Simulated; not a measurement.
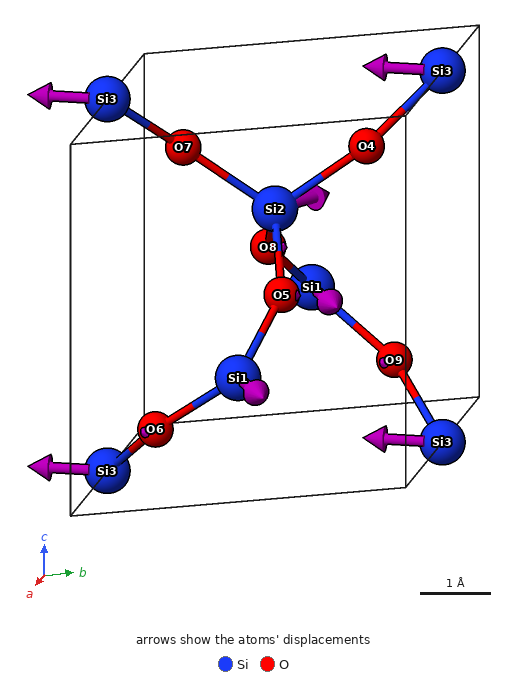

Normal modes of a crystal of SiO2, space group P6₄22 (No. 181), at the zone centre. The optical levels lie at 63i, 74 (×2), 232 (×2), 343, 374 (×2), 387, 388 (×2), 395, 417, 659 (×2), 758, 763 (×2), 1071 (×2), 1075, 1096, 1174 (×2) cm⁻¹. One mode is drawn. The purple arrows give the relative displacements of the atoms. The picture is a ball-and-stick view of the cell of the calculation, seen slightly off an axis.

All numbers below come from an electronic-structure code, DFT PBEsol, scalar-relativistic, plane waves, PAW. (plane-wave cutoff 420 eV; k-point mesh 6 × 6 × 4; occupations fixed; no spin polarisation)

Frequencies are those without the non-analytic (LO–TO) term.

> Which of these frequencies is the drawn mode's?

The level at 758 cm⁻¹. This is the B₂ mode, optical level 11 of 16, counted from below (1 lower level is imaginary, so the structure is unstable), silent by symmetry (neither infrared- nor Raman-active). Atoms of one kind move against one another, with no net shift of any sublattice; the kinetic energy is shared as Si 99 %, O 1 %.

Run time: the PBEsol phonon run behind this needed 8.3 min on 4 threads of Arm Neoverse V2, with a peak memory of 1.5 GiB. The command was `dft run input.yaml --threads 4 --pin off --max-ram 12288MiB --backend cpu --events-out ev --progress --plain --runs-dir out`. The host was shared, and the program was a development build.
